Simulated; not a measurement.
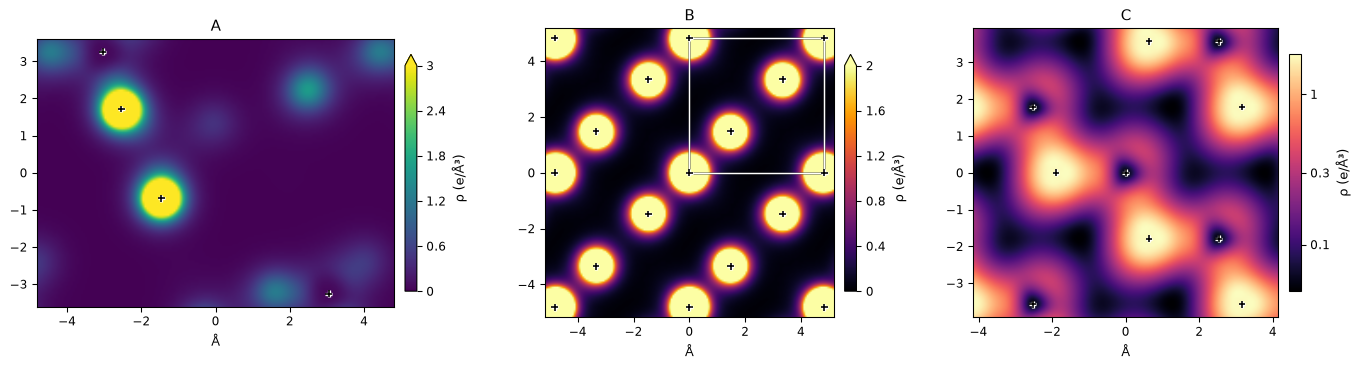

The valence charge density (pseudo) of 3 systems, each on a plane through atoms (crosses mark nuclei in the plane).

All numbers below come from DFT PBE, scalar-relativistic, plane waves, PAW.

System 1: SnO2, the (001) plane of the conventional cell. Space group P4₂/mnm; a cell that goes back to a database of computed crystals (as listed there, or changed since), not necessarily the ambient phase.

System 2: SiO2, the (111) plane of the conventional cell. Space group I-42d; a cell that goes back to a database of computed crystals (as listed there, or changed since), not necessarily the ambient phase.

```
Si O
1.0
     5.02630    0.00000    0.00000
     0.00000    5.02630    0.00000
     0.00000    0.00000    7.37174
Si O
4 8
Direct
  0.00000 0.00000 0.00000
  0.50000 0.50000 0.50000
  0.00000 0.50000 0.25000
  0.50000 0.00000 0.75000
  0.09248 0.25000 0.12500
  0.59248 0.75000 0.62500
  0.25000 0.59248 0.37500
  0.75000 0.09248 0.87500
  0.75000 0.40752 0.37500
  0.25000 0.90752 0.87500
  0.40752 0.25000 0.62500
  0.90752 0.75000 0.12500
```

System 3: SiC, the (100) plane of the calculation cell. Space group F-43m; a cell that goes back to a database of computed crystals (as listed there, or changed since), not necessarily the ambient phase.

```
CELL_PARAMETERS angstrom
-4.37973 -4.37973 4.37973
4.37973 -4.37973 -4.37973
4.37973 4.37973 4.37973
ATOMIC_POSITIONS crystal
Si 0.25000 0.75000 0.25000
Si 0.00000 0.75000 0.50000
Si 0.50000 0.50000 0.25000
Si 0.25000 0.50000 0.50000
Si 0.00000 0.50000 0.75000
Si 0.75000 0.75000 0.75000
Si 0.50000 0.75000 0.00000
Si 0.00000 0.00000 0.25000
Si 0.75000 0.25000 0.25000
Si 0.50000 0.25000 0.50000
Si 0.25000 0.25000 0.75000
Si 0.00000 0.25000 0.00000
Si 0.75000 0.50000 0.00000
Si 0.75000 0.00000 0.50000
Si 0.50000 0.00000 0.75000
Si 0.25000 0.00000 0.00000
C 0.25000 0.50000 0.25000
C 0.00000 0.50000 0.50000
C 0.50000 0.25000 0.25000
C 0.25000 0.25000 0.50000
C 0.00000 0.25000 0.75000
C 0.75000 0.50000 0.75000
C 0.50000 0.50000 0.00000
C 0.00000 0.75000 0.25000
C 0.75000 0.00000 0.25000
C 0.50000 0.00000 0.50000
C 0.25000 0.00000 0.75000
C 0.00000 0.00000 0.00000
C 0.75000 0.25000 0.00000
C 0.75000 0.75000 0.50000
C 0.50000 0.75000 0.75000
C 0.25000 0.75000 0.00000
```

**Which map belongs to which system?**

Panel A is system 2, SiO2: the plane holds Si and O. Si–O (1.63 Å): ρ is about 1.2 e/Å³ halfway. Panel B is system 1, SnO2: the plane holds Sn and O. Sn–O (2.09 Å): the density is about 0.61 e/Å³ at the midpoint. Panel C is system 3, SiC: the plane holds Si and C. Si–C (1.90 Å): ρ is about 0.87 e/Å³ halfway.

Wall-clock times: PBE single point (32 atoms), 1.3 s; PBE cell relaxation (2 runs, 6 atoms), 6.9 to 7.8 s each. They ran on 8 threads of Arm Neoverse V2. Launch command: `dft run input.yaml --threads 8 --pin off --max-ram 16384MiB --backend cpu --events-out ev --progress --plain --runs-dir out`. This isn't a like-for-like benchmark. The hosts were shared, and the program was a development build.
